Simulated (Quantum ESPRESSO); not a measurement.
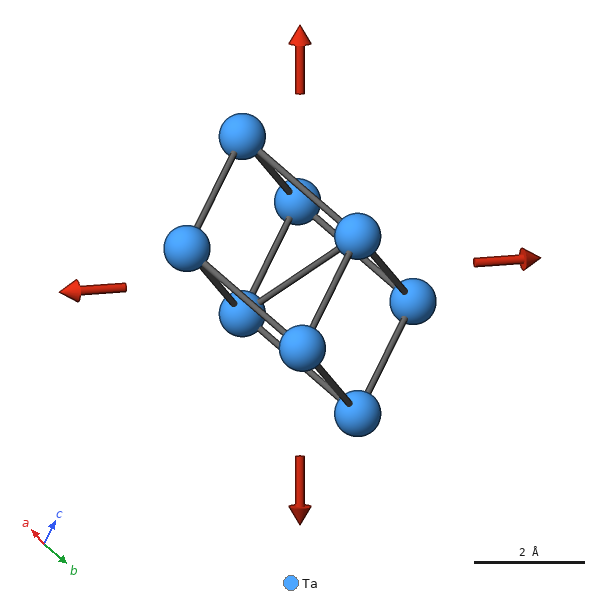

Ta, body-centred cubic (W type), space group Im-3m (No. 229). The run's cell of 1 atom is drawn unstrained, with atoms on its boundary repeated; the arrows mark the Cartesian directions x and y, along which it is stretched or compressed while the other dimension is held. The atoms keep their fractional positions. The cell is a structure as deposited in the Crystallography Open Database.

Alike in all runs: Quantum ESPRESSO 7.5; functional PBEsol; potentials GBRV 1.5 PBEsol; cutoff 762 eV; k mesh 11 × 11 × 11 on the run's cell of 1 atom; occupations fermi-dirac, width 0.05 eV; no spin polarisation; no spin-orbit coupling. Stress is positive in compression, averaged over the directions named.

| strain (%) | ΔE (meV/atom) | stress along x/y (GPa) | stress across, z (GPa) |
| --- | --- | --- | --- |
| −4 | 47.5 | 16.63 | 10.27 |
| −2 | 0.6 | 5.13 | 2.07 |
| −1 | ? | ? | ? |
| 0 | 0.0 | -4.50 | -4.50 |
| +1 | 15.2 | -8.42 | -7.54 |
| +2 | 38.8 | -12.01 | -10.29 |
| +4 | 110.3 | -18.29 | -15.04 |

Fit the stress along the strain with a parabola, read off its slope at zero strain, and fill in the missing row.

The slope at zero strain is -435 GPa per unit strain, so the clamped-ion biaxial stiffness at fixed height (C11 + C12 in these axes where the plane is isotropic) is about 430 GPa. The fit puts the stress at −1 % at 0.20 GPa. The run gave 0.10 GPa along, -1.43 GPa across and ΔE = -5.3 meV/atom.

At which strain does the stress along the strained direction vanish?

Near −1.0 %: the cell as given is stretched along it at this level of theory (-4.5 GPa), so the energy is least there and not at zero.

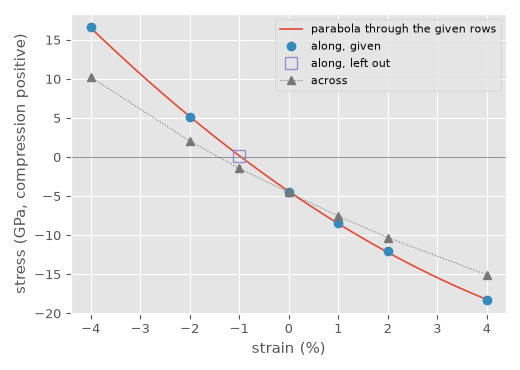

Stress against strain.

Caveat: the slope belongs to a cell under 4 GPa of tension, not to the crystal at rest; spin-orbit coupling is left out, which matters for Ta, if less for volumes and forces than for levels.

Run times: 7 timed runs behind this (PBEsol single point) needed 7.5 to 12 s of wall time each (median 8.4 s), on 2 MPI ranks of Arm Neoverse V2. Launch command of the longest: `OMP_NUM_THREADS=1 mpirun -n 2 pw.x -nk 2 -in pw.in > pw.out`. The hosts were shared, so the times are rough.
